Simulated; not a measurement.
System: SnSe₂ (space group P-3m1).

Calculation: plane-wave DFT, no spin polarisation; energies at scaled volumes of the given cell, shape and fractions fixed, counted from the fit's minimum, third-order Birch-Murnaghan fit. All runs: no spin polarisation.

```json
{"setting": "k mesh", "value": "8×8×5"}
{"setting": "occupations", "value": "Fermi–Dirac"}
{"setting": "smearing width", "value": "0.05 eV"}
{"setting": "potentials", "value": "built-in PAW"}
{"setting": "wave cutoff", "value": "420 eV"}
{"setting": "density cutoff", "value": "1680 eV"}
```

What does the calculation give for the energy against volume, with one curve for each functional? The cases: PBE + D4; PBE + D3(BJ).

The fitted equilibrium volumes, smallest first, are PBE + D4 26.904, PBE + D3(BJ) 26.936 Å³/atom. The fitted bulk moduli, smallest first, are PBE + D3(BJ) 62.9, PBE + D4 63.5 GPa.

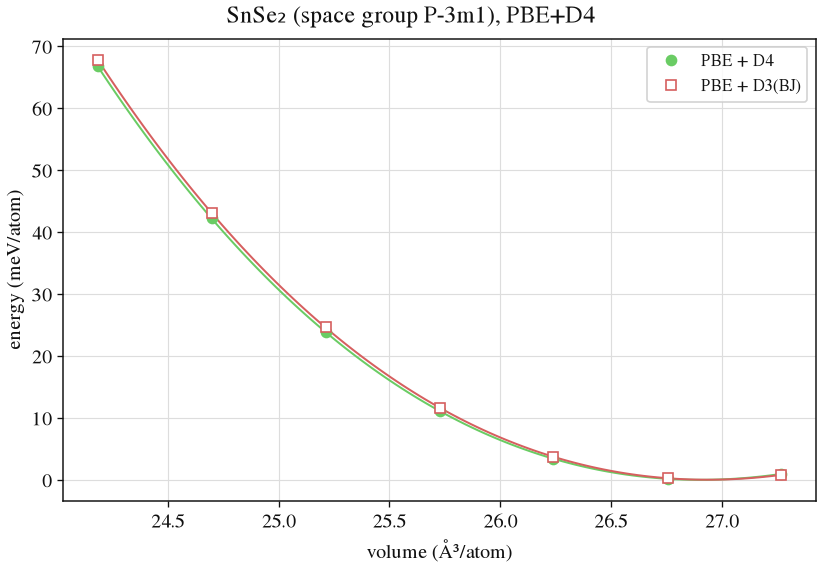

Note: the atomic fractions, and in a volume scan the shape, are frozen while scaling, which makes layered, chain and framework solids too stiff.

Cost: 16 timed runs behind this (inputs of 3 atoms) took 2.2 to 20 s of wall time each (median 2.8 s), on 2 threads of Arm Neoverse V1 or Intel Xeon Platinum 8375C (Ice Lake). The hosts were shared with other jobs. The program was a development build.
